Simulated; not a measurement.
# SnSe: freezing in a mode, part 2 of 2

Aim: for SnSe, freeze in mode 7 at growing amplitude.

DFT PBE+D3(BJ), scalar-relativistic, plane waves, PAW. The steps go on from the part before.

### 14 Variant: preconditioner kerker_dos, n_extra_bands 16

input.yaml reads:

```yaml
crystal:
  lattice:
    - [0.0, -2.9887688397, -2.9887688397]
    - [0.0, 2.9887688397, -2.9887688397]
    - [5.9775376794, 0.0, 0.0]
  atoms:
    - { symbol: Sn, position: [0.5313674309, 0.5313674309, 0.5] }
    - { symbol: Sn, position: [-0.0313674309, -0.0313674309, 0.0] }
    - { symbol: Se, position: [0.4876951426, 0.4876951426, 0.0] }
    - { symbol: Se, position: [0.0123048574, 0.0123048574, 0.5] }
basis:
  ecutwfc: 420
kpoints:
  mp_grid: { grid: [8, 8, 6] }
hamiltonian:
  xc: pbe
  dispersion: d3bj
scf:
  occupations: { method: gaussian, width: 0.05 }
  mixing: { preconditioner: kerker_dos }
  n_extra_bands: 16
output:
  forces: true
  eigenvalues: true
  stress: true
```

Started as:

```sh
$ dft run input.yaml --threads 2 --pin off --max-ram 5120MiB --backend cpu --events-out ev --progress --plain --runs-dir out
```

The program printed, shortened:

```text
Warning: RAYON_NUM_THREADS=2 ignored (pool sized by the plan → 2); use --threads N
scf.n_extra_bands = 16 over 30 filled bands (N_el = 60.0): the run solves 46 bands
[...]
Pseudopotentials: kind: paw
Pseudopotential: Sn, paw, valence charge 14, recommended cutoff 420 eV (normal), Sn.paw
Pseudopotential: Se, paw, valence charge 16, recommended cutoff 420 eV (normal), Se.paw
Functional definition: PBE
[...]
Crystal: 4 atoms, lattice volume = 106.792 Å³
Basis set: ecut = 420 eV, 2071 PW (Γ), exchange–correlation on 60×60×80 points (8 copies of the dense FFT grid, shifted against one another)
Bands: 46, of which v1, the nominal top of the filled ones, is band 30 counted from 1 (29 counted from 0)
Symmetry: 8 space group operations
Space group: Cmcm (ITA 63), of the structure as read, at distance tolerance 4.7e-5 Å
k-points: 84 of 384
[...]
SCF iter   1: F=—  HF=-22989.698874 eV  |F-HF|=—  |Δ(HF+E_count)|=         —  Δρ=5.87e-4  dr2=2.67e-4  ethr=1.77e-3  ⟨swp⟩=7.0  Hψ=17388  notcnv=0  defer=344
[...]
SCF iter   6: F=-22989.697785 eV  HF=-22989.697785 eV  |F-HF|=1.10e-7  |Δ(HF+E_count)|=   1.67e-6  Δρ=8.87e-6  dr2=6.32e-8  ethr=1.67e-10  ⟨swp⟩=10.0  Hψ=22488  notcnv=0
[...]
SCF converged after 6 iterations
Free energy (F): -22989.697785 eV
[...]
E sigma→0 (E₀):  -22989.697774 eV
Entropy (-TS):   -0.000021 eV (-0.005 meV/atom)
Fermi energy:    9.639308 eV
[...]
--- Forces (eV/Å), atoms counted from 1 ---
  atom   1  Sn     0.00000000     0.00000000     0.20278207
  atom   2  Sn     0.00000000     0.00000000    -0.20278207
  atom   3  Se     0.00000000     0.00000000    -0.02641102
  atom   4  Se     0.00000000     0.00000000     0.02641102
[...]
--- Stress (GPa, compression-positive) ---
        0.017443       0.000000       0.000000
        0.000000      -0.045222       0.000000
        0.000000       0.000000       0.488141
  P = ⅓ Tr σ = 0.1535 GPa (1.535 kbar)
--- Band table (eV; the first three rows and the last of 84) ---
[...]
```

Wall time 16 s (2 threads of AMD EPYC (Zen 3), shared host); peak memory 0.59 GiB.

| run | ending | energy change | pressure (GPa) | gap (eV) | force (eV/Å) | cycles | time |
| --- | --- | --- | --- | --- | --- | --- | --- |
| step 13 | converged | 0 | 0.2 | 0.18 | 0.20 | 7 | 16 s |
| variant | converged | 0.0 meV/atom | 0.2 | 0.18 | 0.20 | 6 | 16 s |

Same state: the changed mixing and band count leaves the energy within 0.5 meV/atom. Cost: 6 SCF cycles against 7.

### 15 x = 0.113 Å

input.yaml reads:

```yaml
crystal:
  lattice:
    - [0.0, -2.9887688397, -2.9887688397]
    - [0.0, 2.9887688397, -2.9887688397]
    - [5.9775376794, 0.0, 0.0]
  atoms:
    - { symbol: Sn, position: [0.5188204585, 0.5188204585, 0.5] }
    - { symbol: Sn, position: [-0.0188204585, -0.0188204585, 0.0] }
    - { symbol: Se, position: [0.4926170856, 0.4926170856, 0.0] }
    - { symbol: Se, position: [0.0073829144, 0.0073829144, 0.5] }
basis:
  ecutwfc: 420
kpoints:
  mp_grid: { grid: [8, 8, 6] }
hamiltonian:
  xc: pbe
  dispersion: d3bj
scf:
  occupations: { method: gaussian, width: 0.05 }
output:
  forces: true
  stress: true
  eigenvalues: true
```

Started as:

```sh
$ dft run input.yaml --threads 2 --pin off --max-ram 5120MiB --backend cpu --events-out ev --progress --plain --runs-dir out
```

The program printed, shortened:

```text
Warning: RAYON_NUM_THREADS=2 ignored (pool sized by the plan → 2); use --threads N
[...]
[... 4 set-up lines as earlier in the session ...]
[...]
Crystal: 4 atoms, lattice volume = 106.792 Å³
Basis set: ecut = 420 eV, 2071 PW (Γ), exchange–correlation on 60×60×80 points (8 copies of the dense FFT grid, shifted against one another)
Bands: 36, of which v1, the nominal top of the filled ones, is band 30 counted from 1 (29 counted from 0)
[... 2 set-up lines as earlier in the session ...]
k-points: 84 of 384
[...]
SCF iter   1: F=—  HF=-22989.723746 eV  |F-HF|=—  |Δ(HF+E_count)|=         —  Δρ=5.10e-4  dr2=1.73e-4  ethr=1.77e-3  ⟨swp⟩=7.6  Hψ=12501  notcnv=0
[...]
SCF iter   6: F=-22989.722613 eV  HF=-22989.722613 eV  |F-HF|=5.24e-8  |Δ(HF+E_count)|=   1.19e-6  Δρ=9.22e-6  dr2=7.05e-8  ethr=1.67e-10  ⟨swp⟩=7.2  Hψ=15911  notcnv=0
[...]
SCF converged after 6 iterations
Free energy (F): -22989.722613 eV
[...]
E sigma→0 (E₀):  -22989.722612 eV
Entropy (-TS):   -0.000001 eV (-0.000 meV/atom)
Fermi energy:    9.618084 eV
[...]
--- Forces (eV/Å), atoms counted from 1 ---
  atom   1  Sn     0.00000000     0.00000000     0.11109349
  atom   2  Sn     0.00000000     0.00000000    -0.11109349
  atom   3  Se     0.00000000     0.00000000    -0.02350562
  atom   4  Se     0.00000000     0.00000000     0.02350562
[...]
--- Stress (GPa, compression-positive) ---
       -0.017375       0.000000       0.000000
        0.000000      -0.056455       0.000000
        0.000000       0.000000       0.133519
  P = ⅓ Tr σ = 0.0199 GPa (0.199 kbar)
--- Band table (eV; the first three rows and the last of 84) ---
[...]
```

Wall time 14 s (2 threads of AMD EPYC (Zen 3), shared host); peak memory 0.54 GiB.

### 16 A run with other settings

input.yaml, as its differences from that of step 15:

```diff
@@ -17,7 +17,9 @@
   dispersion: d3bj
+  hubbard: { sites: [{ species: Sn, l: f, u_eff: 4.0 }] }
 scf:
   occupations: { method: gaussian, width: 0.05 }
+  max_iter: 60
 output:
   forces: true
+  eigenvalues: true
   stress: true
-  eigenvalues: true
```

Started as:

```sh
$ dft run input.yaml --threads 2 --pin off --max-ram 5120MiB --backend cpu --events-out ev --progress --plain --runs-dir out
```

The program printed:

```text
Error: inconsistent input (hamiltonian.hubbard.sites[].l, hamiltonian.hubbard.sites[].shell): the file of Sn doesn't list 4f, and it can't be added: PBE doesn't bind the shell 4f of the free atom, whose level lies at +1.05 eV. Type an atom or ion with it (hamiltonian.pseudopotentials.projection_atoms), take another file or name another shell
```

Run time: 0.15 s. Hardware: 2 threads of AMD EPYC (Zen 3), shared host; peak memory 0.094 GiB.

### 17 Reading the log

The program refused the input before any cycle. The line that matters: «inconsistent input (hamiltonian.hubbard.sites[].l, hamiltonian.hubbard.sites[].shell): the file of Sn doesn't list 4f, and it can't be added: PBE doesn't bind the shell 4f of the free atom, whose level lies at +1.05 eV ...»

The suspect setting: hamiltonian.hubbard.sites is [{species: Sn, l: f, u_eff: 4.0}]. There is no such shell to put a U on.

Remedy: delete hamiltonian.hubbard.sites.

### 18 x = 0.037 Å

input.yaml reads:

```yaml
crystal:
  lattice:
    - [0.0, -2.9887688397, -2.9887688397]
    - [0.0, 2.9887688397, -2.9887688397]
    - [5.9775376794, 0.0, 0.0]
  atoms:
    - { symbol: Sn, position: [0.5062734862, 0.5062734862, 0.5] }
    - { symbol: Sn, position: [-0.0062734862, -0.0062734862, 0.0] }
    - { symbol: Se, position: [0.4975390285, 0.4975390285, 0.0] }
    - { symbol: Se, position: [0.0024609715, 0.0024609715, 0.5] }
basis:
  ecutwfc: 420
kpoints:
  mp_grid: { grid: [8, 8, 6] }
hamiltonian:
  xc: pbe
  dispersion: d3bj
scf:
  occupations: { method: gaussian, width: 0.05 }
output:
  forces: true
  stress: true
  eigenvalues: true
```

Started as:

```sh
$ dft run input.yaml --threads 2 --pin off --max-ram 5120MiB --backend cpu --events-out ev --progress --plain --runs-dir out
```

The program printed, shortened:

```text
Warning: RAYON_NUM_THREADS=2 ignored (pool sized by the plan → 2); use --threads N
[...]
[... 4 set-up lines as earlier in the session ...]
[...]
Crystal: 4 atoms, lattice volume = 106.792 Å³
Basis set: ecut = 420 eV, 2071 PW (Γ), exchange–correlation on 60×60×80 points (8 copies of the dense FFT grid, shifted against one another)
Bands: 36, of which v1, the nominal top of the filled ones, is band 30 counted from 1 (29 counted from 0)
[... 2 set-up lines as earlier in the session ...]
k-points: 84 of 384
[...]
SCF iter   1: F=—  HF=-22989.735643 eV  |F-HF|=—  |Δ(HF+E_count)|=         —  Δρ=4.80e-4  dr2=1.50e-4  ethr=1.77e-3  ⟨swp⟩=7.5  Hψ=12372  notcnv=0
[...]
SCF iter   7: F=-22989.734444 eV  HF=-22989.734444 eV  |F-HF|=3.68e-9  |Δ(HF+E_count)|=   9.42e-8  Δρ=2.07e-6  dr2=3.16e-9  ethr=1.67e-10  ⟨swp⟩=8.3  Hψ=13490  notcnv=0
[...]
SCF converged after 7 iterations
Free energy (F): -22989.734444 eV
[...]
E sigma→0 (E₀):  -22989.734444 eV
Fermi energy:    9.589112 eV
[...]
--- Forces (eV/Å), atoms counted from 1 ---
  atom   1  Sn     0.00000000     0.00000000     0.03519458
  atom   2  Sn     0.00000000     0.00000000    -0.03519458
  atom   3  Se     0.00000000     0.00000000    -0.00909150
  atom   4  Se     0.00000000     0.00000000     0.00909150
[...]
--- Stress (GPa, compression-positive) ---
       -0.032021       0.000000       0.000000
        0.000000      -0.064451       0.000000
        0.000000       0.000000      -0.043464
  P = ⅓ Tr σ = -0.0466 GPa (-0.466 kbar)
--- Band table (eV; the first three rows and the last of 84) ---
[...]
```

Run time: 15 s. Hardware: 2 threads of AMD EPYC (Zen 3), shared host; peak memory 0.55 GiB.

### 19 Variant: basis.precision f64, occupations.method methfessel_paxton, occupations.width 0.2, chi_scale 0.3, eigensolver.kind davidson

input.yaml, as its differences from that of step 18:

```diff
@@ -12,2 +12,3 @@
   ecutwfc: 420
+  precision: f64
 kpoints:
@@ -18,6 +19,8 @@
 scf:
-  occupations: { method: gaussian, width: 0.05 }
+  occupations: { method: methfessel_paxton, width: 0.2 }
+  initial_density: { chi_scale: 0.3 }
+  eigensolver: { kind: davidson }
 output:
   forces: true
+  eigenvalues: true
   stress: true
-  eigenvalues: true
```

Started as:

```sh
$ dft run input.yaml --threads 2 --pin off --max-ram 5120MiB --backend cpu --events-out ev --progress --plain --runs-dir out
```

The program printed, shortened:

```text
Warning: RAYON_NUM_THREADS=2 ignored (pool sized by the plan → 2); use --threads N
[...]
[... 4 set-up lines as earlier in the session ...]
[...]
Crystal: 4 atoms, lattice volume = 106.792 Å³
Basis set: ecut = 420 eV, 2071 PW (Γ), exchange–correlation on 60×60×80 points (8 copies of the dense FFT grid, shifted against one another)
Bands: 36, of which v1, the nominal top of the filled ones, is band 30 counted from 1 (29 counted from 0)
[... 2 set-up lines as earlier in the session ...]
k-points: 84 of 384
[...]
SCF iter   1: F=—  HF=-22996.357366 eV  |F-HF|=—  |Δ(HF+E_count)|=         —  Δρ=9.18e-2  dr2=1.97e1  ethr=3.32e-2  ⟨swp⟩=3.2  Hψ=13741  notcnv=0
[...]
Free energy (F): -22989.733770 eV
[...]
E sigma→0 (E₀):  -22989.734286 eV
Entropy (-TS):   0.002064 eV (0.516 meV/atom)
Fermi energy:    9.548415 eV
Step filling:    the computed levels leave a gap of 0.3547 eV = 1.8 smearing widths at the electron count; against every level under it full and every level over it empty, smearing changes F+E_penalty+E_count by +0.674 meV and its σ→0 estimate by +0.158 meV
[...]
--- Forces (eV/Å), atoms counted from 1 ---
  atom   1  Sn     0.00000000     0.00000000     0.03429283
  atom   2  Sn     0.00000000     0.00000000    -0.03429283
  atom   3  Se     0.00000000     0.00000000    -0.00917207
  atom   4  Se     0.00000000     0.00000000     0.00917207
[...]
--- Stress (GPa, compression-positive) ---
       -0.027148       0.000000       0.000000
        0.000000      -0.060167       0.000000
        0.000000       0.000000      -0.039075
  P = ⅓ Tr σ = -0.0421 GPa (-0.421 kbar)
--- Band table (eV; the first three rows and the last of 84) ---
[...]
```

Wall time 28 s (2 threads of AMD EPYC (Zen 3), shared host); peak memory 0.49 GiB.

| run | ending | energy change | pressure (GPa) | gap (eV) | force (eV/Å) | cycles | time |
| --- | --- | --- | --- | --- | --- | --- | --- |
| step 18 | converged | 0 | 0.0 | 0.35 | 0.04 | 7 | 15 s |
| variant | converged | 0.0 meV/atom (σ→0) | 0.0 | 0.35 | 0.03 | 9 | 28 s |

Changing the arithmetic precision, smearing, start and solver leaves the energy as it was (0.0 meV/atom). Cost: 9 SCF cycles against 7, 28 s against 15 s.

### 20 The scan collected

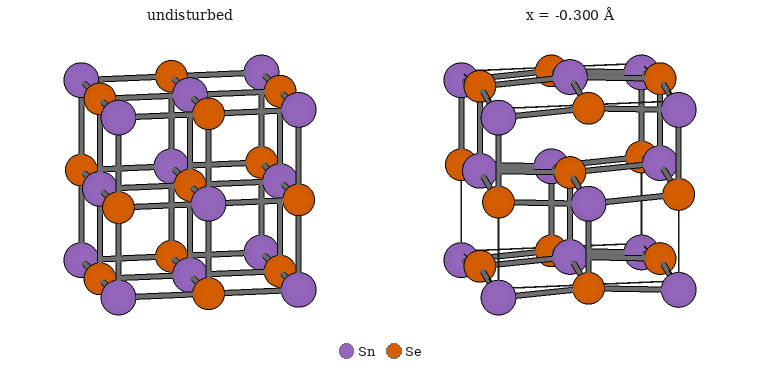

The undisturbed cell and the costliest point of the scan, at one scale, with neighbouring cells.

Collected from the runs (energy zero: the undisturbed cell):

| x (Å) | ΔE (meV/cell) | force along the mode (eV/Å) | pressure (GPa) | gap on the mesh (eV) |
| --- | --- | --- | --- | --- |
| -0.300 | 104.8 | 0.776 | 0.5 | 0.12 |
| -0.150 | 24.0 | 0.330 | 0.1 | 0.22 |
| 0.000 | 0.0 | 0.000 | -0.1 | 0.40 |
| 0.037 | 1.5 | -0.078 | 0.0 | 0.35 |
| 0.075 | 5.8 | -0.157 | 0.0 | 0.31 |
| 0.113 | 13.3 | -0.241 | 0.0 | 0.26 |
| 0.188 | 38.1 | -0.426 | 0.2 | 0.18 |
| 0.225 | 56.0 | -0.532 | 0.2 | 0.15 |
| 0.263 | 78.1 | -0.648 | 0.4 | 0.13 |

Not run, since symmetry makes them alike: 0.300 repeats -0.300, -0.225 repeats 0.225, 0.150 repeats -0.150, -0.075 repeats 0.075. Energy, pressure and gap are the same there.

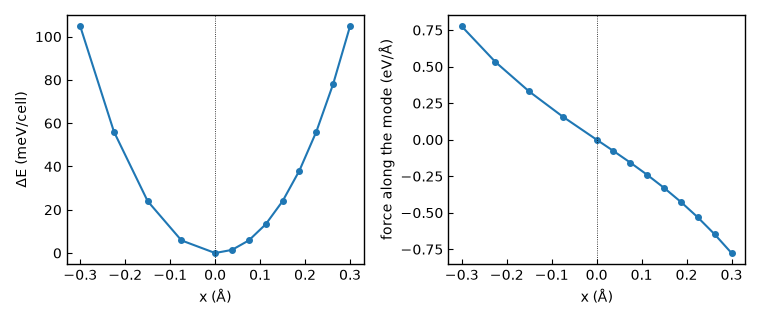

ΔE and force along the mode along the scan; points alike by symmetry are filled in.

### 21 What came out

The summary covers parts 1 to 2.

```
                                                                                                                                                      quantity                                        value
                                                                                                                               harmonic wavenumber of the mode                                      46 cm⁻¹
                                                                                                            the same from the force at an amplitude of 0.037 Å                                      46 cm⁻¹
                                                                            step 5, run with hubbard.sites [{species: Se, l: p, u_eff: 20.0}] (against step 4)  converged, 9 SCF cycles; not a sound result
                                                                                    step 9, run with occupations.method fixed, width left out (against step 8)                      converged, 6 SCF cycles
                                                                               step 14, run with preconditioner kerker_dos, n_extra_bands 16 (against step 13)                                 0.0 meV/atom
                                                                           step 16, run with hubbard.sites [{species: Sn, l: f, u_eff: 4.0}] (against step 15)                                      refused
step 19, run with basis.precision f64, occupations.method methfessel_paxton, occupations.width 0.2, chi_scale 0.3, eigensolver.kind davidson (against step 18)                                 0.0 meV/atom
```

In words: The force at the smallest amplitude gives 46 cm⁻¹ against 46 cm⁻¹ from the phonon run, so the curve is close to a parabola there. The undisturbed cell stays the lowest of the sampled points. The gap on the mesh stays between 0.12 and 0.40 eV.
